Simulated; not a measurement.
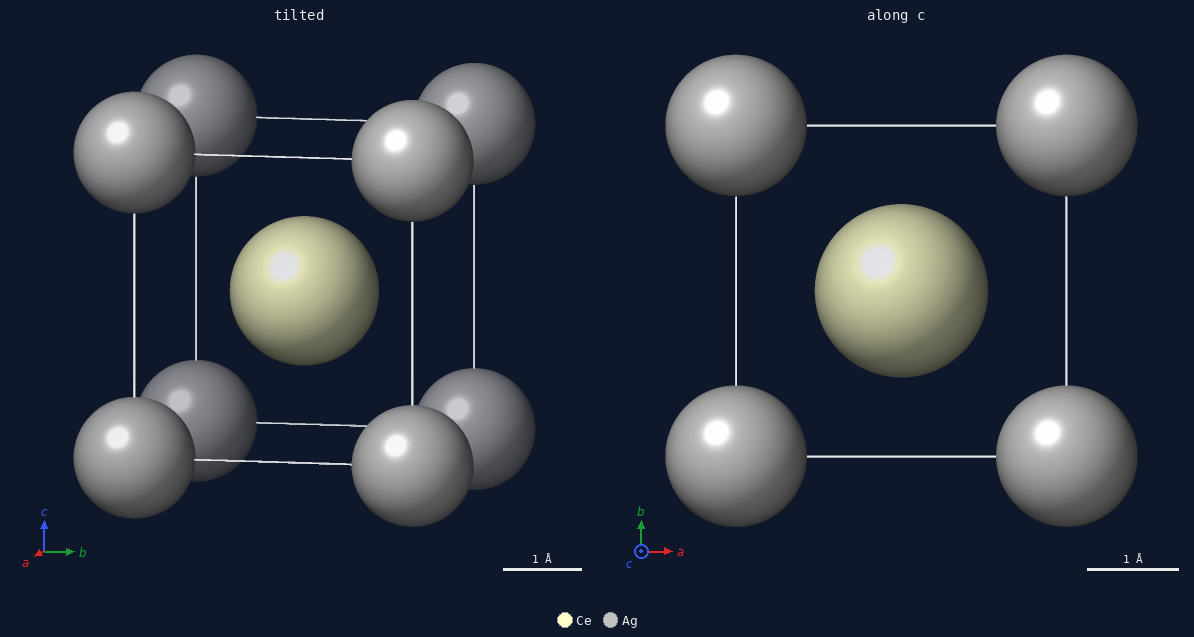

We look at a spheres-only model of the crystal slightly off an axis and along the c axis. The parallelepiped is the conventional unit cell. Cell: a = 3.666 Å, b = 3.666 Å, c = 3.963 Å, α = 90.00°, β = 90.00°, γ = 90.00°.

What can be read from this drawing?

The structure is one of CeAg. Its lattice is primitive tetragonal, its space group P4/mmm (No. 123). With Z = 1, the cell contains 1 Ce, 1 Ag. Each Ce has eight Ag and four Ce (about 3.3 Å to Ag, 3.7 Å to Ce). Each Ag atom is coordinated by eight Ce in a cubic arrangement at about 3.3 Å.

It derives from a structure as deposited in the Crystallography Open Database. The cell was then strained or its atoms displaced on purpose. A calculation with the program used it as input.

The run behind this (2 atoms in its input) took 1.8 min on one thread (processor not recorded). The program was a development build.
